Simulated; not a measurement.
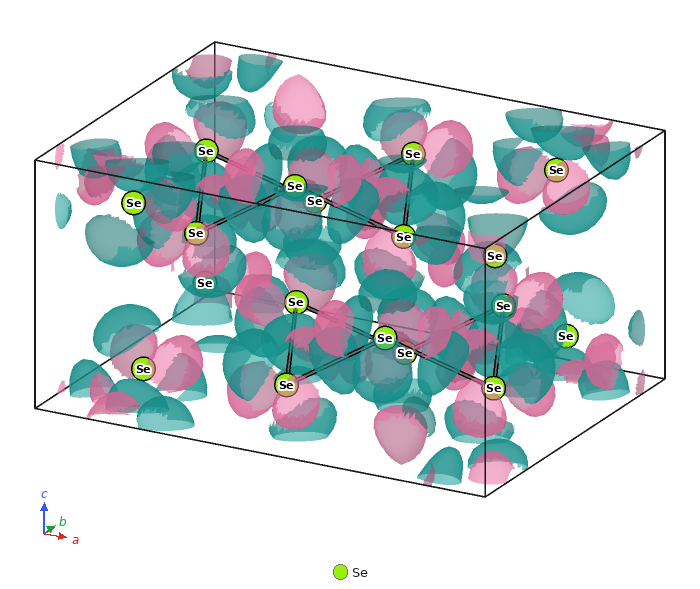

The picture shows: Se. Density of the crystal less the sum of free-atom densities: teal surfaces at +0.04 and pink ones at −0.04 e/Å³, in the conventional cell seen slightly off an axis (the regions close to the nuclei are left out). Cores are masked to 0.8 Å (Se).

Space group R-3; not relaxed (largest force 0.5 eV/Å); the calculation finds a residual pressure of about 3 GPa at this fixed cell.

Computed with an electronic-structure code, DFT PBE, scalar-relativistic, plane waves, PAW.

The plotted fields are those of the smooth pseudo-waves, so they aren't physical inside the PAW spheres.

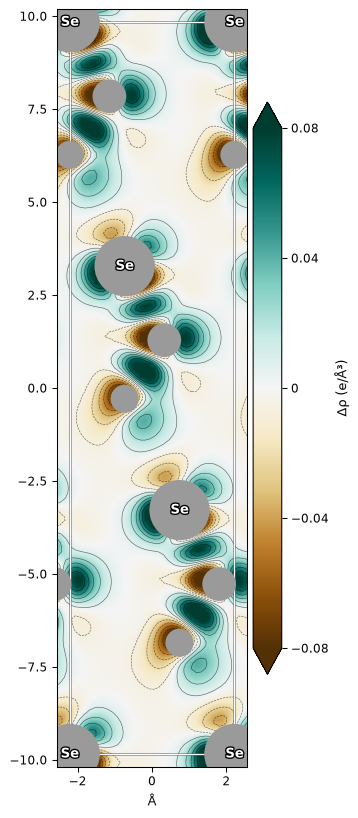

Second picture: a map on the (110) plane of the conventional cell, with grey discs over the atomic cores.

Question: Where does charge go when the atoms form this crystal?

Answer: Se–Se (2.36 Å): Δρ is +0.12 e/Å³ at the midpoint, where it peaks: charge gathers in the bond, as in covalent bonding (this contact isn't in the plane drawn).
Over the whole cell, outside the masked cores, the largest gain lies in the shortest Se–Se contact, between the masked cores, and the largest loss lies at the edge of the masked core of Se.
In all about 0.21 e an atom is rearranged against the free atoms.

The run took 85 s on 2 threads of Arm Neoverse N1 (shared host), peak memory 0.56 GiB.
